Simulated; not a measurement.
**Run report: CuB24N24, geometry relaxation (part 4 of 4)**

CuB24N24 (defect cell, 49 atoms in the cell); DFT PBE+D3(BJ), scalar-relativistic, plane waves, PAW, spin-polarised; cutoff 420 eV, 2×2×2 k-mesh, Gaussian smearing of 0.01 eV, collinear spins. The structure derives from a Materials Project entry. It belongs to a series of runs on one base structure; here: Cu interstitial, charge +0, atoms relaxed at the host's cell.

### Trajectory as extended XYZ, continued
```
49
Lattice="6.2653 -3.6173 3.2949 2.5061 -7.2345 -3.2949 7.5183 1.4469 -3.2949" Properties=species:S:1:pos:R:3:forces:R:3 step=8 energy=-19645.61674
B     6.2626   -2.1782   -0.0528   -0.0077  -0.0107   0.0157
B     7.5063   -7.2451   -3.4680   -0.0061  -0.0146   0.0096
B     3.7570   -2.1809   -0.0180    0.0016  -0.0095  -0.0037
B     8.7731   -2.1807   -0.0047   -0.0120   0.0071  -0.0060
B     5.0097   -7.2462   -3.3214   -0.0032  -0.0013   0.0158
B    10.0352   -7.2658   -3.5474    0.0141  -0.0042   0.0202
B    10.0283   -8.6978    0.0896   -0.0035  -0.0024  -0.0444
B     8.7637   -5.0786   -3.4023   -0.0101   0.0354  -0.0978
B     8.7545   -6.5011    0.1400    0.0141  -0.0405   0.0137
B     7.5115   -4.3317    0.1926   -0.0250   0.0117  -0.0078
B    11.2785   -2.1775    0.0145    0.0079   0.0051  -0.0039
B    12.5397   -7.2447   -3.3925   -0.0078  -0.0010  -0.0219
B     6.2632   -5.0771   -3.3531   -0.0165   0.0069   0.0136
B    11.3037   -5.0637   -3.4984    0.0180  -0.0124   0.0169
B    11.3004   -6.5253    0.1814   -0.0118   0.0078  -0.0067
B    10.0247   -2.9022   -3.3489    0.0063   0.0070  -0.0095
B    10.0184   -4.3329    0.2240    0.0227   0.0081  -0.0192
B     6.2644   -3.6227    3.2981   -0.0033   0.0013   0.0042
B     7.5153   -8.6848    0.0533    0.0014  -0.0089   0.0036
B     6.2667   -6.5196    0.0589    0.0002  -0.0061  -0.0035
B     7.5255   -2.9033   -3.2989   -0.0112   0.0020   0.0147
B     5.0165   -4.3482    0.0039   -0.0015   0.0050   0.0014
B    12.5319   -4.3464    0.0535   -0.0102  -0.0019  -0.0138
B     8.7708   -0.7326   -3.2981   -0.0015  -0.0063   0.0093
N    12.5397   -5.7966   -3.3947   -0.0043  -0.0004  -0.0011
N    11.2821   -3.6244   -3.3770    0.0009   0.0043  -0.0043
N    10.0529   -5.7961   -3.6536   -0.0361   0.0222   0.0423
N     7.5026   -7.2477    0.1427   -0.0143   0.0093  -0.0036
N     8.7738   -3.6228   -3.3666    0.0015  -0.0015   0.0034
N     6.2658   -5.0683    0.0812    0.0043   0.0026   0.0078
N     7.5167   -1.4555   -3.2853    0.0097  -0.0010  -0.0031
N     5.0113   -2.9001   -0.0053   -0.0004  -0.0018  -0.0011
N    12.5298   -2.9021    0.0008   -0.0010   0.0070   0.0057
N    13.7854   -7.9670   -3.3195   -0.0010   0.0030   0.0037
N    10.0417   -7.2484    0.2023   -0.0262  -0.0028   0.0261
N     8.7583   -5.0356    0.3638    0.0315  -0.0002  -0.0243
N     2.5055   -2.9040   -0.0043   -0.0015  -0.0015   0.0038
N     7.5145   -2.8906    0.0502    0.0149  -0.0059   0.0008
N     1.2505   -0.7326   -0.0037    0.0011   0.0057  -0.0079
N     8.7662   -7.9719   -3.5041    0.0032   0.0135  -0.0208
N     8.7716   -9.4094    0.0281   -0.0040   0.0028   0.0167
N     6.2743   -3.6304   -3.2430    0.0158  -0.0024  -0.0129
N    11.2771   -5.0699    0.1616   -0.0044   0.0080   0.0189
N    10.0246   -2.8979    0.0720   -0.0006   0.0054   0.0211
N     3.7577   -0.7345   -0.0564   -0.0041   0.0091  -0.0190
N    11.2882   -7.9759   -3.4541    0.0005   0.0003   0.0035
N     5.0107   -5.7992   -3.3021    0.0081   0.0000   0.0128
N     7.4986   -5.8007   -3.5103    0.0207  -0.0128   0.0053
Cu    9.5895   -6.1021   -1.6869    0.0304  -0.0407   0.0261
49
Lattice="6.2653 -3.6173 3.2949 2.5061 -7.2345 -3.2949 7.5183 1.4469 -3.2949" Properties=species:S:1:pos:R:3:forces:R:3 step=12 energy=-19645.61958
B     6.2629   -2.1788   -0.0580   -0.0094  -0.0041   0.0066
B     7.5073   -7.2461   -3.4727   -0.0049  -0.0167  -0.0099
B     3.7576   -2.1809   -0.0210   -0.0022  -0.0055   0.0015
B     8.7728   -2.1795   -0.0064    0.0019  -0.0066   0.0030
B     5.0103   -7.2462   -3.3195    0.0031  -0.0052   0.0045
B    10.0331   -7.2638   -3.5358    0.0106  -0.0097   0.0025
B    10.0298   -8.6989    0.1070    0.0085   0.0064  -0.0097
B     8.7611   -5.0724   -3.4360    0.0116   0.0054  -0.0067
B     8.7578   -6.5077    0.1375    0.0150   0.0033  -0.0124
B     7.5122   -4.3323    0.1832    0.0146   0.0003  -0.0070
B    11.2788   -2.1767    0.0143   -0.0012   0.0040  -0.0013
B    12.5389   -7.2443   -3.3882   -0.0054   0.0078  -0.0077
B     6.2632   -5.0766   -3.3500   -0.0002   0.0015   0.0073
B    11.3035   -5.0622   -3.4915    0.0021   0.0029   0.0078
B    11.2992   -6.5267    0.1900   -0.0135   0.0016  -0.0011
B    10.0256   -2.9006   -3.3532    0.0065   0.0016  -0.0063
B    10.0205   -4.3319    0.2161   -0.0057  -0.0134   0.0022
B     6.2647   -3.6225    3.3004   -0.0024   0.0028   0.0033
B     7.5153   -8.6850    0.0603   -0.0045  -0.0109  -0.0028
B     6.2669   -6.5203    0.0629   -0.0049  -0.0053  -0.0003
B     7.5236   -2.9015   -3.3045    0.0029  -0.0042   0.0080
B     5.0172   -4.3480    0.0048   -0.0093   0.0053   0.0037
B    12.5314   -4.3464    0.0526    0.0005  -0.0053  -0.0048
B     8.7706   -0.7322   -3.2990    0.0068  -0.0008   0.0020
N    12.5384   -5.7961   -3.3879    0.0005  -0.0056   0.0015
N    11.2820   -3.6232   -3.3728   -0.0003  -0.0043  -0.0067
N    10.0504   -5.7917   -3.6477   -0.0135  -0.0028  -0.0017
N     7.5014   -7.2491    0.1493    0.0002   0.0078  -0.0009
N     8.7731   -3.6212   -3.3818   -0.0007  -0.0100   0.0027
N     6.2660   -5.0685    0.0808    0.0052  -0.0031   0.0008
N     7.5167   -1.4550   -3.2865    0.0021   0.0030  -0.0016
N     5.0116   -2.9002   -0.0072    0.0046   0.0065   0.0002
N    12.5298   -2.9019    0.0019    0.0035   0.0085  -0.0035
N    13.7851   -7.9666   -3.3173    0.0001   0.0037   0.0056
N    10.0444   -7.2534    0.2333   -0.0071  -0.0027   0.0087
N     8.7614   -5.0370    0.3412   -0.0098   0.0081   0.0109
N     2.5055   -2.9033   -0.0055    0.0027   0.0007   0.0061
N     7.5151   -2.8911    0.0450    0.0047   0.0032  -0.0019
N     1.2510   -0.7325   -0.0036   -0.0019   0.0015  -0.0020
N     8.7655   -7.9733   -3.5130   -0.0008   0.0162  -0.0029
N     8.7721   -9.4098    0.0380   -0.0077  -0.0082   0.0027
N     6.2749   -3.6304   -3.2427   -0.0028  -0.0039  -0.0062
N    11.2776   -5.0707    0.1598    0.0013   0.0067   0.0102
N    10.0251   -2.8965    0.0705   -0.0067   0.0038  -0.0004
N     3.7581   -0.7343   -0.0617    0.0069   0.0045   0.0028
N    11.2873   -7.9743   -3.4481   -0.0070   0.0067   0.0020
N     5.0127   -5.8001   -3.2917    0.0041  -0.0030   0.0043
N     7.5006   -5.7999   -3.5161    0.0024   0.0023   0.0012
Cu    9.5812   -6.1089   -1.6883   -0.0008   0.0050  -0.0143
```

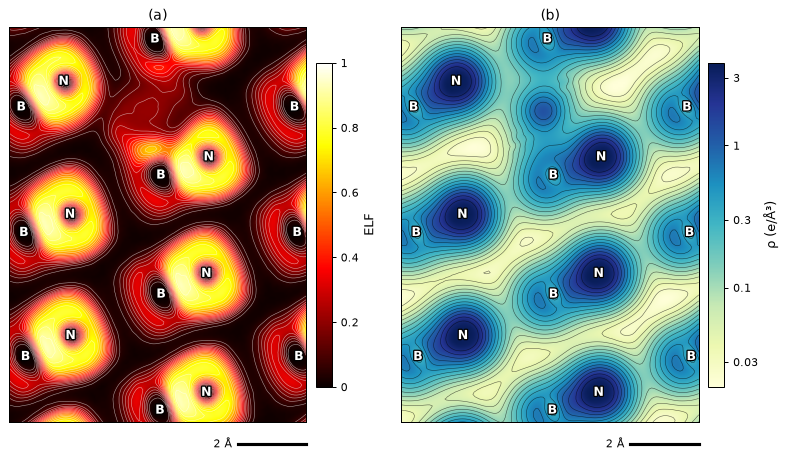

*(a) ELF; (b) valence electron density on the (011̄) plane of the calculation cell.*

Atoms in the plane: B and N. B–N (1.44 Å): ρ at the midpoint is about 1.8 e/Å³; the ELF peaks at about 0.95 between the atoms (a polar covalent bond). B–N (1.49 Å): ρ at the midpoint is about 1.6 e/Å³; the ELF peaks at about 0.90 between the atoms, which marks a shared but strongly polarised pair. Away from the nuclei the density in this plane falls to 0.02 e/Å³ at its lowest. In a PAW calculation such maps are meaningful between the atoms, not at the nuclei.

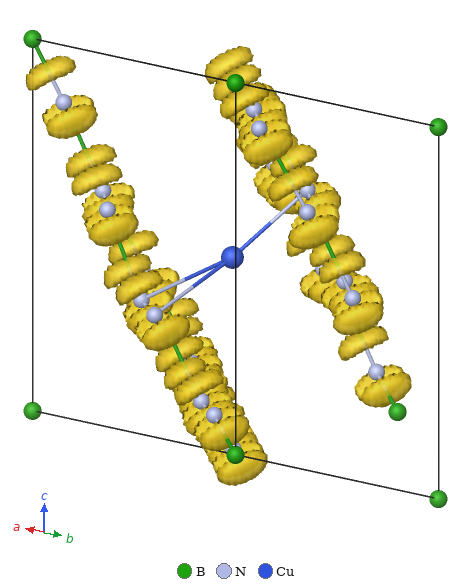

*Isosurface of the electron localisation function at 0.85 (yellow), seen along [110]. Only the valence region is drawn (cores and ρ < 0.01 e/Å³ removed). Sticks mark near contacts. The outline is the calculation cell.*

Values along some short contacts: B–N (1.44 Å): the ELF peaks at about 0.95 between the atoms, which marks a polar covalent bond. Cu–N (2.04 Å): the ELF is about 0.20 at the midpoint.

The run was set up as follows.

### Input file
```yaml
crystal:
  lattice:
    - [6.2652845352, -3.617263713, 3.29488376]
    - [2.5061138141, -7.2345274259, -3.2948837601]
    - [7.5183414423, 1.4469054852, -3.29488376]
  atoms:
    - { symbol: B, position: [0.4995967255, 0.1252520466, 0.3752520466] }
    - { symbol: B, position: [0.3329300588, 0.9169187132, 0.4169187132] }
    - { symbol: B, position: [0.3329300588, 0.1669187132, 0.1669187132] }
    - { symbol: B, position: [0.6662633922, 0.0835853799, 0.5835853799] }
    - { symbol: B, position: [0.1662633922, 0.9585853799, 0.2085853799] }
    - { symbol: B, position: [0.4995967255, 0.8752520466, 0.6252520466] }
    - { symbol: B, position: [0.9995967255, 0.7502520466, 0.2502520466] }
    - { symbol: B, position: [0.3329300588, 0.6669187132, 0.6669187132] }
    - { symbol: B, position: [0.8329300588, 0.5419187132, 0.2919187132] }
    - { symbol: B, position: [0.6662633922, 0.3335853799, 0.3335853799] }
    - { symbol: B, position: [0.8329300588, 0.0419187132, 0.7919187132] }
    - { symbol: B, position: [0.6662633922, 0.8335853799, 0.8335853799] }
    - { symbol: B, position: [0.1662633922, 0.7085853799, 0.4585853799] }
    - { symbol: B, position: [0.4995967255, 0.6252520466, 0.8752520466] }
    - { symbol: B, position: [0.9995967255, 0.5002520466, 0.5002520466] }
    - { symbol: B, position: [0.3329300588, 0.4169187132, 0.9169187132] }
    - { symbol: B, position: [0.8329300588, 0.2919187132, 0.5419187132] }
    - { symbol: B, position: [0.9995967255, 0.0002520466, 0.0002520466] }
    - { symbol: B, position: [0.8329300588, 0.7919187132, 0.0419187132] }
    - { symbol: B, position: [0.6662633922, 0.5835853799, 0.0835853799] }
    - { symbol: B, position: [0.1662633922, 0.4585853799, 0.7085853799] }
    - { symbol: B, position: [0.4995967255, 0.3752520466, 0.1252520466] }
    - { symbol: B, position: [0.9995967255, 0.2502520466, 0.7502520466] }
    - { symbol: B, position: [0.1662633922, 0.2085853799, 0.9585853799] }
    - { symbol: "N", position: [0.6103139412, 0.6810537868, 0.9310537868] }
    - { symbol: "N", position: [0.4436472745, 0.4727204534, 0.9727204534] }
    - { symbol: "N", position: [0.4436472745, 0.7227204534, 0.7227204534] }
    - { symbol: "N", position: [0.7769806078, 0.6393871201, 0.1393871201] }
    - { symbol: "N", position: [0.2769806078, 0.5143871201, 0.7643871201] }
    - { symbol: "N", position: [0.6103139412, 0.4310537868, 0.1810537868] }
    - { symbol: "N", position: [0.1103139412, 0.3060537868, 0.8060537868] }
    - { symbol: "N", position: [0.4436472745, 0.2227204534, 0.2227204534] }
    - { symbol: "N", position: [0.9436472745, 0.0977204534, 0.8477204534] }
    - { symbol: "N", position: [0.7769806078, 0.8893871201, 0.8893871201] }
    - { symbol: "N", position: [0.9436472745, 0.5977204534, 0.3477204534] }
    - { symbol: "N", position: [0.7769806078, 0.3893871201, 0.3893871201] }
    - { symbol: "N", position: [0.2769806078, 0.2643871201, 0.0143871201] }
    - { symbol: "N", position: [0.6103139412, 0.1810537868, 0.4310537868] }
    - { symbol: "N", position: [0.1103139412, 0.0560537868, 0.0560537868] }
    - { symbol: "N", position: [0.4436472745, 0.9727204534, 0.4727204534] }
    - { symbol: "N", position: [0.9436472745, 0.8477204534, 0.0977204534] }
    - { symbol: "N", position: [0.1103139412, 0.5560537868, 0.5560537868] }
    - { symbol: "N", position: [0.9436472745, 0.3477204534, 0.5977204534] }
    - { symbol: "N", position: [0.7769806078, 0.1393871201, 0.6393871201] }
    - { symbol: "N", position: [0.2769806078, 0.0143871201, 0.2643871201] }
    - { symbol: "N", position: [0.6103139412, 0.9310537868, 0.6810537868] }
    - { symbol: "N", position: [0.1103139412, 0.8060537868, 0.3060537868] }
    - { symbol: "N", position: [0.2769806078, 0.7643871201, 0.5143871201] }
    - { symbol: Cu, position: [0.6666666667, 0.6614583333, 0.5052083333], spin: 2.0 }
  host:
    lattice:
      - [1.253056907, 0.7234527426, 3.2948837601]
      - [-1.253056907, 0.7234527426, 3.2948837601]
      - [0.0, -1.4469054852, 3.29488376]
    atoms:
      - { symbol: B, position: [0.9996975441, 0.9996975441, 0.9996975441] }
      - { symbol: "N", position: [0.3327354559, 0.3327354559, 0.3327354559] }
basis:
  ecutwfc: 420
  xc_grid: 2
kpoints:
  mp_grid: { grid: [2, 2, 2], shift: [0.5, 0.5, 0.5] }
hamiltonian:
  xc: pbe
  dispersion: d3bj
scf:
  occupations: { method: gaussian, width: 0.01 }
output:
  forces: true
  stress: false
  eigenvalues: true
  populations: true
  charged_corrections:
    defect_position: [0.66666667, 0.66145833, 0.50520833]
    epsilon: [[6.5997, 0.0, 0.0], [0.0, 6.5997, 0.0], [0.0, 0.0, 3.0904]]
  write_density: true
  write_potential: true
  elf: true
  volumetric_format: npy
magnetization:
  spin_polarized: true
relax:
  adjacent_minimum: "off"
  f_tol: 0.025
  max_steps: 45
```

Launched with:
```bash
dft run input.yaml --threads 4 --pin off --max-ram 10240MiB --backend cpu --events-out ev --progress --plain --runs-dir out
```

### Key numbers

```json
{"quantity": "outcome", "value": "converged"}
{"quantity": "electrons treated", "value": "211"}
{"quantity": "free energy", "value": "−19645.6196 eV"}
{"quantity": "Fermi energy", "value": "8.907 eV"}
{"quantity": "gap on the k-point mesh", "value": "0.37 eV"}
{"quantity": "net moment of the cell", "value": "1.00 μB"}
{"quantity": "integrated absolute moment", "value": "1.07 μB"}
{"quantity": "final volume", "value": "430.11 Å³"}
{"quantity": "largest force (length of the vector) at the end", "value": "0.020 eV/Å"}
{"quantity": "hardware", "value": "4 threads of Intel Xeon (Granite Rapids), 32 GiB of memory available, shared host"}
{"quantity": "wall time", "value": "3.6 min (CPU time 14 min)"}
{"quantity": "peak memory", "value": "1.8 GiB"}
```
